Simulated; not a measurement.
```xyz
12
Lattice="2.4987 0.0000 0.0000 -1.2494 2.1640 0.0000 0.0000 0.0000 24.5162" Properties=species:S:1:pos:R:3 pbc="T T T"
Fe    1.2494    0.7213    8.1720
Fe    0.0000    1.4427   16.3442
Fe    0.0000    0.0000    0.0000
Ni    1.2494    0.7213   14.3086
Ni    0.0000    1.4427   22.4809
Ni    0.0000    0.0000    6.1367
Ni    1.2494    0.7213   20.4301
Ni    0.0000    0.0000   12.2581
Ni    0.0000    1.4427    4.0861
Ni    0.0000    0.0000   18.3796
Ni    1.2494    0.7213    2.0353
Ni    0.0000    1.4427   10.2076
```

Space group R-3m; spin-polarised. Net moment 4.5 μB in the 4-atom cell of the calculation; not all magnetic orders were tried. The cell comes from a database of computed structures, not from a measurement.

Computed with DFT PBE, scalar-relativistic, plane waves, PAW.

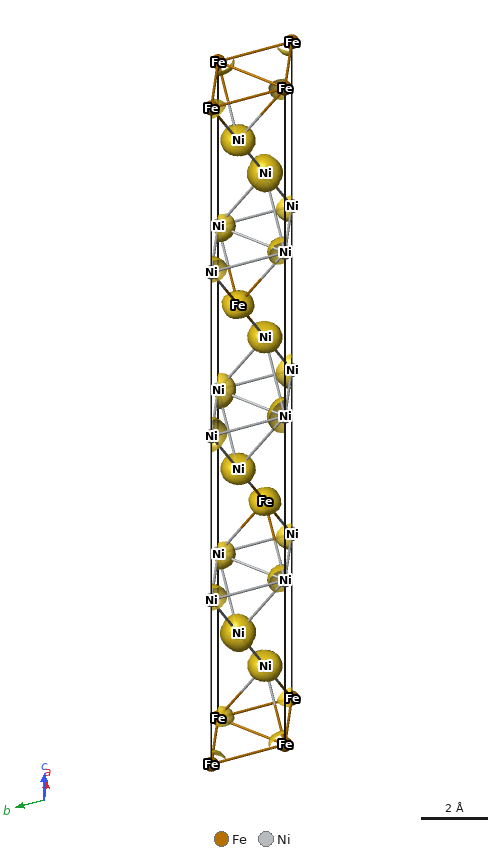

FeNi3. Density of the Kohn–Sham states from −0.25 to +0.25 eV about the Fermi level (the states at the Fermi level), scaled to one electron a cell: yellow surface at 0.1 1/Å³, in the conventional cell seen at an oblique angle.

In a PAW calculation such maps are meaningful between the atoms, not at the nuclei.

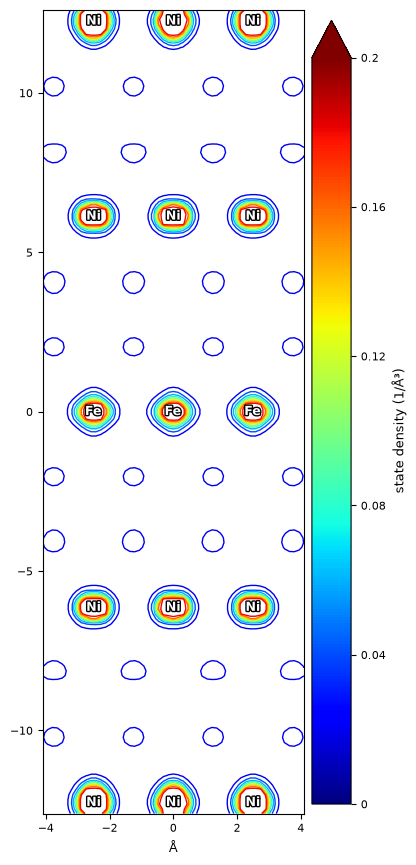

Second picture: a map on the (100) plane of the conventional cell.

**What is the character of these states?**

Löwdin projections on the PAW files' atomic orbitals give Ni 3d (75 %) and Fe 3d (20 %).
- In space (atomic cells sized by Bader volumes) the density divides as Ni about 80 % and Fe about 20 %.
- It nearly vanishes midway along the shortest Fe–Ni contact.
- Its net spin polarisation is −68 % (up less down).
- Little of the density lies between the atoms' surroundings.

Time and hardware: of two timed runs behind this (inputs of 4 atoms), the shorter took 3.3 min of wall time and the longer 7.4 min, on 2 threads of Arm Neoverse N1. Launch command: `dft run input.yaml --threads 2 --pin off --max-ram 4096MiB --backend cpu --events-out ev --progress --plain --runs-dir out`. The hosts were shared with other jobs. The program was a development build.
